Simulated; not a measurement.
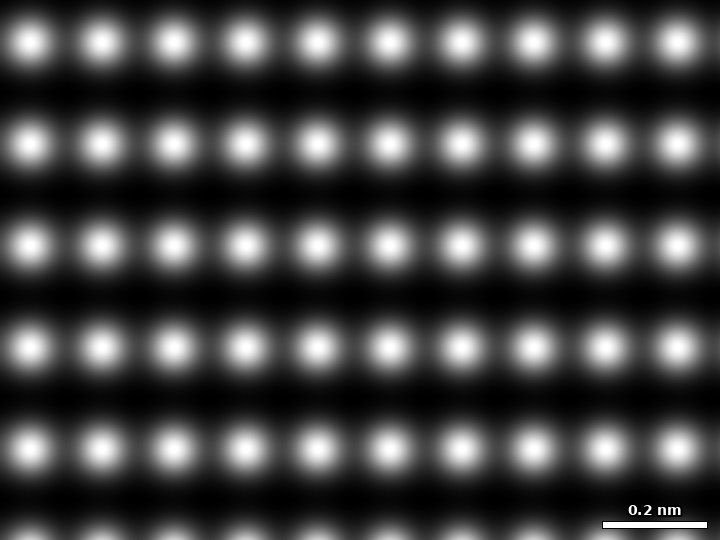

Integrated-DPC-like image of Co (Im-3m, No. 229). Simulated as the projected potential of neutral atoms (B = 0.5 Å²) blurred by a 0.59 Å probe, the thin-sample limit of integrated differential phase contrast. Model: coordinates from a relaxation with DFT r2SCAN, scalar-relativistic, plane waves, PAW.

```yaml
crystal:
  lattice:
    - [2.79803, 0.00000, 0.00000]
    - [0.00000, 2.79803, 0.00000]
    - [0.00000, 0.00000, 2.79803]
  atoms:
    - { symbol: Co, position: [0.00000, 0.00000, 0.00000] }
    - { symbol: Co, position: [0.50000, 0.50000, 0.50000] }
```

Which beam direction gives this image, [001], [110], [221] or [210]? (Directions equivalent by symmetry count as one.)

Answer. [110]. The projected cells are 1.98 × 1.98 Å, 90° for [001]; 1.40 × 1.98 Å, 90° for [110]; 0.66 × 1.98 Å, 90° for [221]; 1.25 × 1.53 Å, 114° for [210], and the image repeats as the [110] one does.

Timing: the r2SCAN cell relaxation behind this took 71 s on one thread (processor not recorded). The program was a development build.
